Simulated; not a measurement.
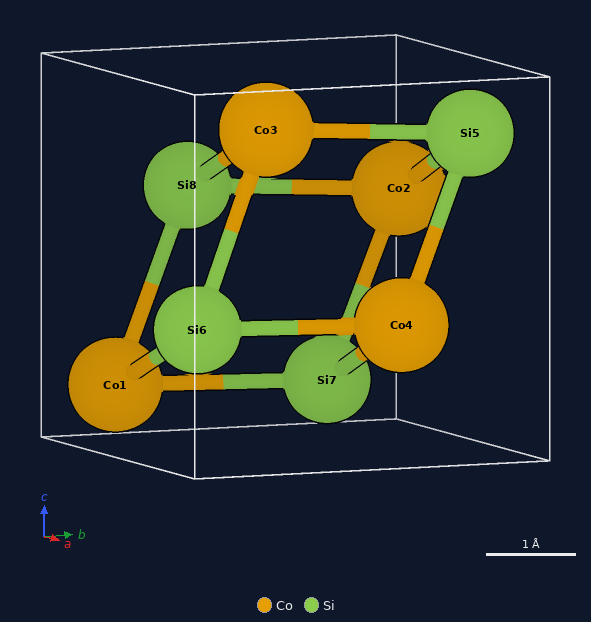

**Figure 1.** The structure as given in the input (ball-and-stick view of the cell of the calculation, seen slightly off an axis; atoms are numbered from 1 in the order of the input). Near neighbours in the crystal (not all of them lie inside the picture): Co has 7 Si at 2.29 to 2.40 Å; Si has 7 Co at 2.29 to 2.40 Å.

**Two runs on CoSi**

System: CoSi (8 atoms in the cell).
Method of run 1: DFT, PBE, plane waves, PAW, no spin polarisation.

The structure derives from an entry of the Crystallography Open Database. The geometry comes from this level: r2SCAN. Text and figures count atoms from 1; the logs count them from 0 in places.

**Input, run 1**
```yaml
crystal:
  lattice:
    - [4.3829984386, 0.0, 0.0]
    - [0.0, 4.3829984386, 0.0]
    - [0.0, 0.0, 4.3829984386]
  atoms:
    - { symbol: Co, position: [0.1456935066, 0.1456935066, 0.1456935066] }
    - { symbol: Co, position: [0.3543064934, 0.8543064934, 0.6456935066] }
    - { symbol: Co, position: [0.6456935066, 0.3543064934, 0.8543064934] }
    - { symbol: Co, position: [0.8543064934, 0.6456935066, 0.3543064934] }
    - { symbol: Si, position: [0.8436267003, 0.8436267003, 0.8436267003] }
    - { symbol: Si, position: [0.6563732997, 0.1563732997, 0.3436267003] }
    - { symbol: Si, position: [0.3436267003, 0.6563732997, 0.1563732997] }
    - { symbol: Si, position: [0.1563732997, 0.3436267003, 0.6563732997] }
kpoints:
  mp_grid: { grid: [6, 6, 6] }
  band_path:
    path:
      - [0.0, 0.0, 0.0]
      - [0.0, 0.5, 0.0]
      - [0.5, 0.5, 0.0]
      - [0.5, 0.5, 0.5]
      - [0.5, 0.0, 0.0]
      - [0.05, 0.05, 0.05]
    npoints: 1
hamiltonian:
  xc: pbe
scf:
  occupations: { method: fermi_dirac, width: 0.02 }
  n_extra_bands: 6
output:
  forces: true
  stress: true
  eigenvalues: true
```

Command:
```bash
dft run input.yaml --threads 2 --pin off --max-ram 3686MiB --backend cpu --events-out ev --progress --plain --runs-dir out
```

Hardware: 2 threads of Arm Neoverse V1, 24 GiB of memory available, shared host.

**Output, shortened to warnings, some set-up lines, iterations and results (run 1)**
```
Basis set: ecut = 420 eV, 1647 PW (Γ), exchange–correlation on 60×60×60 points (8 copies of the dense FFT grid, shifted against one another)
Symmetry: 12 space group operations
k-points: 24 of 216 (time reversal used)
Initial density: superposition of atomic densities (neutral atoms: chi_scale 0, normalization atom), corrected by the library's trained network
[...]
SCF iter   1: F=—  HF=-23052.629974 eV  |F-HF|=—  |Δ(HF+E_count)|=         —  Δρ=7.34e-3  dr2=9.46e-3  ethr=1.77e-3  ⟨swp⟩=7.0  Hψ=4467  notcnv=0
SCF iter   2: F=—  HF=-23052.626340 eV  |F-HF|=—  |Δ(HF+E_count)|=   3.63e-3  Δρ=3.10e-3  dr2=2.20e-3  ethr=1.13e-5  ⟨swp⟩=2.1  Hψ=2083  notcnv=0  defer=35
SCF iter   3: F=—  HF=-23052.625968 eV  |F-HF|=—  |Δ(HF+E_count)|=   3.72e-4  Δρ=1.04e-3  dr2=3.78e-4  ethr=2.62e-6  ⟨swp⟩=2.0  Hψ=1665  notcnv=0  defer=35
SCF iter   4: F=—  HF=-23052.625952 eV  |F-HF|=—  |Δ(HF+E_count)|=   1.63e-5  Δρ=3.24e-4  dr2=3.56e-5  ethr=4.50e-7  ⟨swp⟩=2.0  Hψ=1539  notcnv=0  defer=35
SCF iter   5: F=—  HF=-23052.626177 eV  |F-HF|=—  |Δ(HF+E_count)|=   2.25e-4  Δρ=6.00e-5  dr2=2.08e-6  ethr=4.23e-8  ⟨swp⟩=2.1  Hψ=1602  notcnv=0  defer=35
SCF iter   6: F=-23052.626177 eV  HF=-23052.626177 eV  |F-HF|=6.28e-8  |Δ(HF+E_count)|=   3.36e-7  Δρ=1.17e-5  dr2=9.90e-8  ethr=1.19e-10  ⟨swp⟩=7.0  Hψ=5515  notcnv=0
SCF 1 converged in 6 iterations: F = -23052.626177 eV  dr2 = 9.90e-8
NSCF: frozen V_eff on 6 k-points
SCF converged after 6 iterations
Free energy (F): -23052.626177 eV
Harris-Foulkes:  -23052.626177 eV  (|F-HF|=6.28e-8)
Internal energy: -23052.624512 eV  (E = F + TS)
E sigma→0 (E₀):  -23052.625344 eV
Entropy (-TS):   -0.001665 eV (-0.208 meV/atom)
Fermi energy:    17.346229 eV
--- Per-component energies (eV) ---
  E_band       = -898.640950
  E_kinetic    = 2018.826446
  E_local      = -14042.624545  (includes V_loc(G=0)·N_el)
  E_nonlocal   = 1921.902850
  E_hartree    = 6106.462806
  E_xc         = -872.650143
  E_vxc        = -1029.558817  (∫ρ·V_xc dr)
  E_paw        = -8119.700719  (= ΣΔE_a)
  E_vpaw       = -1980.147714  (= ΣTr[D̂ρ^β])
  E_aug_tail   = 0.000261  (compensation charges beyond the density's cutoff)
  E_ewald      = -10064.841469
  E_smearing   = -0.001665  (= −TS)
  E_closure    = -0.000000  (closes the sum)
  Σ components = -23052.626177   (vs F -23052.626177, Δ=0.00e0)
--- Forces (eV/Å), atoms counted from 1 ---
  atom   1  Co     0.01757705     0.01757705     0.01757705
  atom   2  Co    -0.01757705    -0.01757705     0.01757705
  atom   3  Co     0.01757705    -0.01757705    -0.01757705
  atom   4  Co    -0.01757705     0.01757705    -0.01757705
  atom   5  Si    -0.00126233    -0.00126233    -0.00126233
  atom   6  Si     0.00126233     0.00126233    -0.00126233
  atom   7  Si    -0.00126233     0.00126233     0.00126233
  atom   8  Si     0.00126233    -0.00126233     0.00126233
  max |Σ_I F_I| component: 1.46e-16 eV/Å
--- Stress (GPa, compression-positive) ---
        7.723431      -0.000000       0.000000
       -0.000000       7.723431       0.000000
        0.000000       0.000000       7.723431
  P = ⅓ Tr σ = 7.7234 GPa (77.234 kbar)
```

Run 2 used a changed input.

**The two runs side by side**

```tsv
quantity	run 1	run 2
outcome	converged	converged
free energy per atom (eV)	−2881.5783	−2885.7904
gap on the mesh (eV)	0.00	0.00
pressure (GPa)	7.72	−0.02
largest force (eV/Å)	0.030	0.001
SCF iterations	6	8
irreducible k-points	24	24
plane waves at Γ	1647	2103
wall time (shared host)	7.2 s	15 s
```

Which change of the input explains these differences?

The change (lines with − go, lines with + come):
```diff
-  xc: pbe
+  xc: r2scan
```

The total energies belong to different methods, so their difference says nothing on which is more stable or more accurate. The pressure goes from 7.72 to −0.02 GPa. The largest force goes from 0.030 to 0.001 eV/Å. The functional changes from PBE to r2SCAN. The SCF takes 8 iterations against 6. The default cutoff goes from 420 to 500 eV with the change. The plane waves at Γ go from 1647 to 2103. On the same kind of shared host run 2 took about 2.2 times as long.

**Output, shortened to warnings, some set-up lines, iterations and results (run 2)**
```
Basis set: ecut = 500 eV, 2103 PW (Γ), exchange–correlation on 128×128×128 points (64 copies of the dense FFT grid, shifted against one another)
Symmetry: 12 space group operations
k-points: 24 of 216 (time reversal used)
Initial density: superposition of atomic densities (neutral atoms: chi_scale 0, normalization atom), corrected by the library's trained network
[...]
SCF iter   1: F=—  HF=-23086.104250 eV  |F-HF|=—  |Δ(HF+E_count)|=         —  Δρ=2.58e-2  dr2=4.17e-1  dr2_τ=2.27e-1  ethr=1.77e-3  ⟨swp⟩=7.2  Hψ=4586  notcnv=0
SCF iter   2: F=—  HF=-23086.347312 eV  |F-HF|=—  |Δ(HF+E_count)|=   2.43e-1  Δρ=1.57e-2  dr2=1.06e-1  dr2_τ=1.47e-3  ethr=4.97e-4  ⟨swp⟩=2.3  Hψ=2080  notcnv=0  defer=35
SCF iter   3: F=—  HF=-23086.326711 eV  |F-HF|=—  |Δ(HF+E_count)|=   2.06e-2  Δρ=7.24e-3  dr2=3.70e-2  dr2_τ=3.95e-4  ethr=1.26e-4  ⟨swp⟩=2.9  Hψ=1776  notcnv=0  defer=35
SCF iter   4: F=—  HF=-23086.323065 eV  |F-HF|=—  |Δ(HF+E_count)|=   3.65e-3  Δρ=1.86e-3  dr2=2.26e-3  dr2_τ=8.89e-5  ethr=4.40e-5  ⟨swp⟩=2.0  Hψ=1641  notcnv=0  defer=35
SCF iter   5: F=—  HF=-23086.323225 eV  |F-HF|=—  |Δ(HF+E_count)|=   1.60e-4  Δρ=9.70e-4  dr2=4.62e-4  dr2_τ=3.51e-5  ethr=2.69e-6  ⟨swp⟩=2.0  Hψ=1850  notcnv=0  defer=35
SCF iter   6: F=—  HF=-23086.323192 eV  |F-HF|=—  |Δ(HF+E_count)|=   3.23e-5  Δρ=3.70e-4  dr2=6.25e-5  dr2_τ=1.17e-6  ethr=5.50e-7  ⟨swp⟩=2.0  Hψ=1697  notcnv=0  defer=35
SCF iter   7: F=—  HF=-23086.323184 eV  |F-HF|=—  |Δ(HF+E_count)|=   8.60e-6  Δρ=5.51e-5  dr2=1.40e-6  dr2_τ=2.52e-7  ethr=7.44e-8  ⟨swp⟩=2.7  Hψ=1759  notcnv=0  defer=35
SCF iter   8: F=-23086.323185 eV  HF=-23086.323185 eV  |F-HF|=2.30e-8  |Δ(HF+E_count)|=   7.86e-7  Δρ=1.32e-5  dr2=9.30e-8  dr2_τ=1.13e-8  ethr=1.19e-10  ⟨swp⟩=7.2  Hψ=5445  …
SCF 1 converged in 8 iterations: F = -23086.323185 eV  dr2 = 9.30e-8
NSCF: frozen V_eff on 6 k-points
SCF converged after 8 iterations
Free energy (F): -23086.323185 eV
Harris-Foulkes:  -23086.323185 eV  (|F-HF|=2.30e-8)
Internal energy: -23086.321601 eV  (E = F + TS)
E sigma→0 (E₀):  -23086.322393 eV
Entropy (-TS):   -0.001584 eV (-0.198 meV/atom)
Fermi energy:    17.253310 eV
--- Per-component energies (eV) ---
  E_band       = -993.941817
  E_kinetic    = 2021.382439
  E_local      = -14061.651043  (includes V_loc(G=0)·N_el)
  E_nonlocal   = 1928.693851
  E_hartree    = 6126.456566
  E_xc         = -851.415687
  E_vxc        = -1143.703276  (∫ρ·V_xc dr)
  E_paw        = -8183.459860  (= ΣΔE_a)
  E_vpaw       = -2060.994275  (= ΣTr[D̂ρ^β])
  E_aug_tail   = 0.000160  (compensation charges beyond the density's cutoff)
  E_vtau       = 69.389434  (kinetic-family band-sum trace: ∫τ·v_τ [+ j·A + Jᵃ·Aᵃ] dr)
  E_ewald      = -10064.841469
  E_core_change = -1.486557  (= ΣΔE_core)
  E_smearing   = -0.001584  (= −TS)
  E_closure    = -0.000000  (closes the sum)
  Σ components = -23086.323185   (vs F -23086.323185, Δ=0.00e0)
--- Forces (eV/Å), atoms counted from 1 ---
  atom   1  Co     0.00000982     0.00000982     0.00000982
  atom   2  Co    -0.00000982    -0.00000982     0.00000982
  atom   3  Co     0.00000982    -0.00000982    -0.00000982
  atom   4  Co    -0.00000982     0.00000982    -0.00000982
  atom   5  Si    -0.00032478    -0.00032478    -0.00032478
  atom   6  Si     0.00032478     0.00032478    -0.00032478
  atom   7  Si    -0.00032478     0.00032478     0.00032478
  atom   8  Si     0.00032478    -0.00032478     0.00032478
  max |Σ_I F_I| component: 1.12e-16 eV/Å
--- Stress (GPa, compression-positive) ---
       -0.016592      -0.000000       0.000000
       -0.000000      -0.016592      -0.000000
        0.000000       0.000000      -0.016592
  P = ⅓ Tr σ = -0.0166 GPa (-0.166 kbar)
```

For both runs: The run has no spin polarisation, so a magnetic state may lie lower. For run 1: The cell is under a pressure of 7.7 GPa at this level, so it is not at its volume of zero pressure.
